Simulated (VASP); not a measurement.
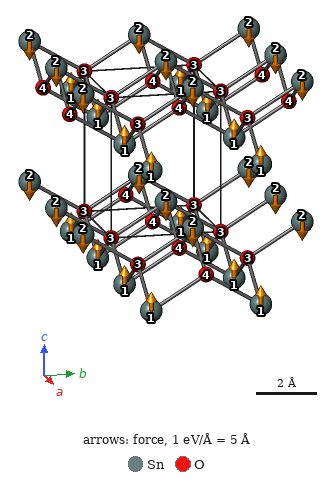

Starting geometry of crystalline SnO (set up in P4/nmm) with the computed forces as orange arrows. The picture is a ball-and-stick view of the cell of the calculation, repeated 2 × 1 × 1 with one cell outlined, seen slightly off an axis.

The run lets cell and atoms move.

The calculation used VASP 6.6.1, Kohn-Sham DFT of a periodic cell, LDA, VASP PAW LDA potentials, recommended.

Input file:
```
ALGO = Fast
EDIFF = 1E-6
EDIFFG = -0.02
ENCUT = 600
GGA = CA
IBRION = 2
ISIF = 3
ISMEAR = 0
KPAR = 2
LASPH = True
LCHARG = False
LREAL = False
LWAVE = False
NELM = 60
NSW = 60
PREC = Accurate
SIGMA = 0.02
```

Command:
```bash
cat potpaw_LDA.64/Sn_d/POTCAR potpaw_LDA.64/O/POTCAR > POTCAR
mpirun -np 2 vasp_std > vasp.out
```

> Is this structure relaxed? If not, where do the atoms go?

It isn't relaxed: the largest force vector, on Sn atoms, is 0.14 eV/Å. Measured relative to the changing cell, the final displacements run against the starting forces (cosine between the two patterns −1.00). The energy falls by 11.4 meV per atom in 13 geometry steps. Largest force component: 0.14 eV/Å at the start, 0.0035 eV/Å at the end. The pressure goes from −3.07 to 0.11 GPa. The largest moves relative to the cell, 0.063 Å, are those of Sn1 and Sn2. Sn1 goes along −c. O stays in place. The volume changes by −7.9 %, with a = b 3.814 → 3.764 Å (−1.3 %), c 4.887 → 4.621 Å (−5.4 %). Near-neighbour distances that change, for instance: Sn1–O3 2.227 → 2.206 Å. The space group stays P4/nmm (No. 129). It ran on 2 threads of Intel(R) Xeon(R) Platinum 8375C CPU @ 2.90GHz (Ice Lake), on a shared host.

The LDA cell relaxation behind this (4 atoms in its input) took 6 min on 2 MPI ranks of Intel Xeon Platinum 8375C (Ice Lake). The machine was shared with other jobs, which can slow a run.
